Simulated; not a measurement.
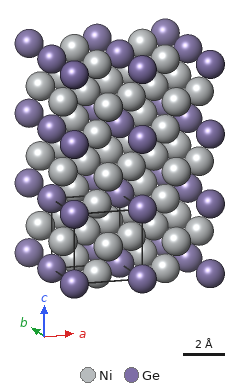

This is the input geometry for a relaxation of a crystal of Ni3Ge (set up in Pm-3m). The picture is a spheres-only view of the cell of the calculation, repeated 2 × 2 × 3 with one cell outlined, seen slightly off an axis.

Case: relaxed at 3 GPa.

The calculation used DFT r2SCAN, scalar-relativistic, plane waves, PAW.

Input file:
```yaml
crystal:
  lattice:
    - [3.499447449, 0.0, 0.0]
    - [0.0, 3.499447449, 0.0]
    - [0.0, 0.0, 3.499447449]
  atoms:
    - { symbol: Ni, position: [0.5, 0.0, 0.5] }
    - { symbol: Ni, position: [0.0, 0.5, 0.5] }
    - { symbol: Ni, position: [0.5, 0.5, 0.0] }
    - { symbol: Ge, position: [0.0, 0.0, 0.0] }
basis:
  ecutwfc: 500
kpoints:
  mp_grid: { grid: [12, 12, 12] }
hamiltonian:
  xc: r2scan
scf:
  occupations: { method: gaussian, width: 0.1 }
output:
  forces: true
  stress: true
  eigenvalues: true
relax:
  adjacent_minimum: "off"
  f_tol: 0.008
  max_steps: 50
  cell: { stress_tol: 0.08, p_target: 3.0 }
```

Run as
```bash
dft run input.yaml --threads 1 --pin off --max-ram 2560MiB --backend cpu --events-out ev --progress --plain --runs-dir out
```

Q: Predict the outcome.

A: The energy falls by 18.6 meV per cell of the calculation in 2 accepted moves (3 points after the start). With the target pressure of 3 GPa, the enthalpy E + pV changes by −6.9 meV per cell of the calculation. All forces vanish by symmetry, so only the cell relaxes. The pressure goes from 6.51 to 3.05 GPa. At 1 point the geometry stayed and the basis and grid were re-selected for the new cell (energy shift of 0.7 meV per cell of the calculation at most each time). No atom moves by more than 0.005 Å relative to the cell. Cell: a = b = c 3.499 → 3.516 Å (+0.5 %). Volume +1.5 %. Some distances before and after: Ni1–Ni2 2.474 → 2.487 Å, Ni1–Ge4 2.474 → 2.487 Å. The space group stays Pm-3m (No. 221). The run took 88 s on 1 thread of Arm Neoverse V2, on a shared host, peak memory 0.52 GiB.
